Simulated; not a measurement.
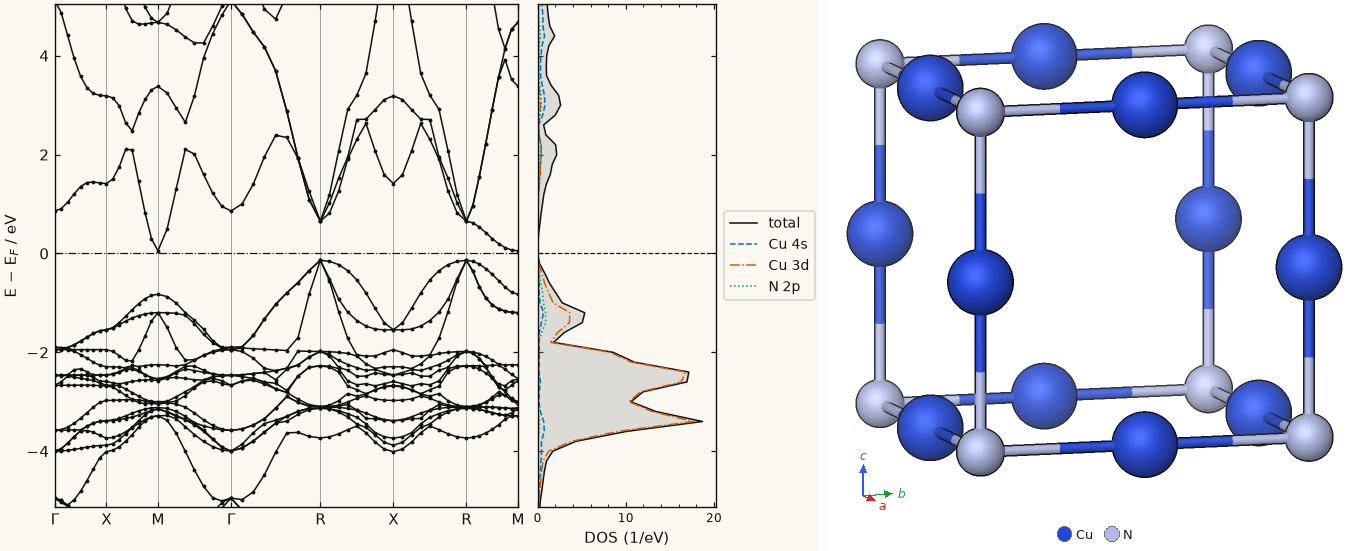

Describe the figure.

Band structure and density of states of Cu₃N, space group Pm-3m, 4 atoms in the cell, beside the structure. Computed with an electronic-structure code: DFT, PBE, PAW with the program's default frozen-core files, scalar-relativistic, no spin polarisation, 10×10×10 k mesh, Fermi-Dirac smearing of 0.08 eV. Energies are counted from the Fermi level. The path runs straight from each named point to the next. The partial curves are projected on Löwdin-orthogonalised atomic shells; they sum to less than the total at higher energies, where shells without a projector contribute.

The bands leave a gap. The gap along this path is 0.19 eV and indirect, from the valence-band top at R to the conduction-band bottom at M; the smallest direct gap is 0.72 eV, between R and M. It is not wide against the smearing used. Three bands meet at the valence-band top at R: it is triply degenerate (spin aside). The top valence band spans 1.8 eV and the lowest conduction band 2.6 eV. The direct gaps are 2.96 eV at X, 0.88 eV at M and 0.79 eV at R.

Run time: the run behind this (4 atoms in its input) needed 40 s of wall time on one thread (processor not recorded). The program was a development build.
